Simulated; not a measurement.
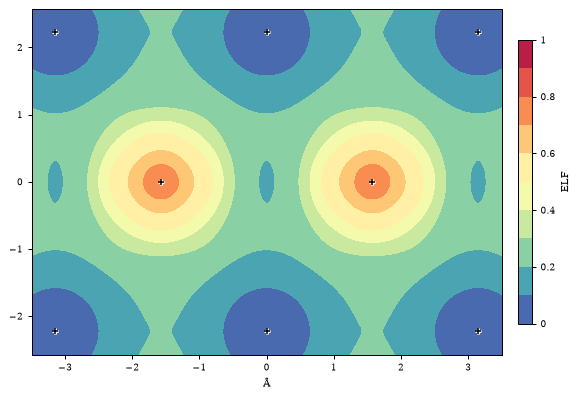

The electron localisation function on a plane through atoms (crosses mark nuclei in the plane).

Computed with an electronic-structure code, DFT PBEsol, scalar-relativistic, plane waves, PAW.

Candidates:
A. TaRu, a = 3.29 Å, b = 3.29 Å, c = 2.92 Å, α = 90.00°, β = 90.00°, γ = 90.00°. Space group P4/mmm; computed pressure about −5 GPa in this cell; computed without spin polarisation.
B. ZnAu, a = 3.15 Å, b = 3.15 Å, c = 3.15 Å, α = 90.00°, β = 90.00°, γ = 90.00°. Space group Pm-3m; computed pressure about −2 GPa in this cell; computed without spin polarisation.
C. AlN, a = 3.11 Å, b = 3.11 Å, c = 4.98 Å, α = 90.00°, β = 90.00°, γ = 120.00°. Space group P6₃mc.

> Which system is this?

Candidate B: ZnAu on the (011) plane of the conventional cell, which holds Zn and Au. Zn–Au (2.73 Å): the ELF is about 0.30 at the midpoint: no localised pair shows between them.

Run times: 3 timed runs behind this (PBEsol single point; inputs of 2 to 4 atoms) took 4.3 to 15 s of wall time each, on one thread of various Arm Neoverse and Intel Xeon processors. The hosts were shared with other jobs. The program was a development build.
